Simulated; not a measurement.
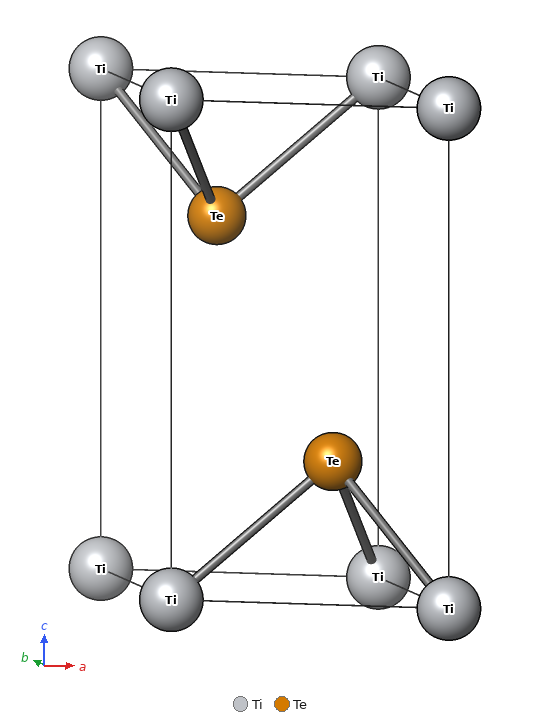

An orthographic ball-and-stick view of the structure, slightly off an axis. The lines enclose the conventional unit cell; boundary atoms appear with their images.

Bonds are drawn for Te–Ti up to 3.46 Å (cut-off distances).

Question: What composition does the cell have?

Answer: TiTe₂. The cell holds 1 Ti, 2 Te, counting shared atoms by their share.

Question: Lattice type?

Answer: Primitive hexagonal lattice; the crystal system is trigonal.

Question: Which of the 230 space groups is it?

Answer: P-3m1 (No. 164), with Ti on 1a and Te on 2d.

Question: Which known structure type is this?

Answer: Cadmium iodide (CdI₂, 1T) type.

Question: Describe the environment of the Te atoms.

Answer: Each Te has three Ti in a trigonal pyramidal arrangement.

Question: What kind of network do the bonds form?

Answer: The contacts within bonding distance build TiTe2 layers parallel to (001).

The starting point was a structure as deposited in the Crystallography Open Database. Earlier steps of the study may have refined or changed the cell and positions. The program was used for an electronic-structure calculation on it.

Run time: the PBEsol phonon run behind this took 3.5 min on one thread of Intel Xeon Platinum 8375C (Ice Lake), with a peak memory of 2.5 GiB. Launch command: `dft run input.yaml --threads 1 --pin off --max-ram 4096MiB --backend cpu --events-out ev --progress --plain --runs-dir out`. The host was shared, and the program was a development build.
